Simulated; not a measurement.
Input file:

```
crystal:
  lattice:
    - [3.263, 0.0, 0.0]
    - [0.0, 3.263, 0.0]
    - [0.0, 0.0, 3.263]
  atoms:
    - { symbol: Zr, position: [0.5, 0.5, 0.5] }
    - { symbol: Os, position: [0.0, 0.0, 0.0] }
basis:
  ecutwfc: 420
kpoints:
  mp_grid: { grid: [14, 14, 14] }
hamiltonian:
  xc: lda
scf:
  occupations: { method: gaussian, width: 0.1 }
output:
  forces: true
  stress: true
  eigenvalues: true
  write_density: true
  write_potential: true
  elf: true
  volumetric_format: npy
relax:
  adjacent_minimum: "off"
  f_tol: 0.005
  max_steps: 80
  cell: { stress_tol: 0.05 }
```

Command:

```sh
dft run input.yaml --threads 1 --pin off --max-ram 3072MiB --backend cpu --events-out ev --progress --plain --runs-dir out
```

Below, planes, directions and counts refer to the conventional cell (a = 3.23 Å, b = 3.23 Å, c = 3.23 Å, α = 90.00°, β = 90.00°, γ = 90.00°).

The fields are those of the run's last geometry, not of the input's.

Space group Pm-3m; computed without spin polarisation.

Computed with an electronic-structure code, DFT LDA, scalar-relativistic, plane waves, PAW.

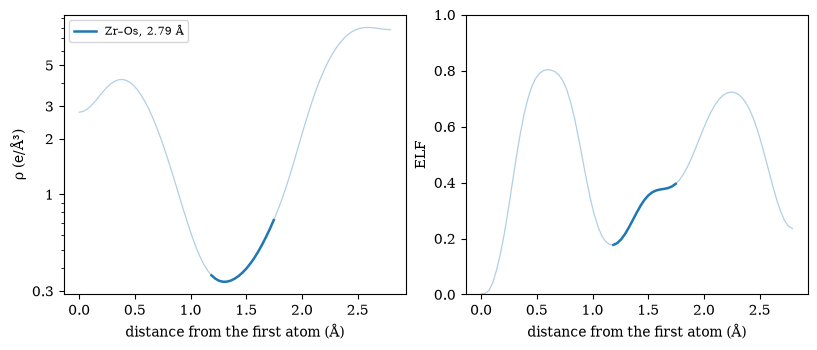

ZrOs. Valence pseudo-density and ELF along straight lines between neighbouring atoms. Thin, pale parts lie inside the atomic spheres.

The density is the valence pseudo-density of a PAW calculation; it isn't the true density close to the nuclei.

What can be read from the curves?

Answer. Zr–Os (2.79 Å): the density is about 0.35 e/Å³ at the midpoint; the ELF is about 0.30 at the midpoint; no shared electron pair shows on this line.

Timing: a run of the LDA cell relaxation behind this (2 atoms in its input) took 43 s on one thread of Arm Neoverse N1, with a peak memory of 0.37 GiB. The host was shared, and the program was a development build.
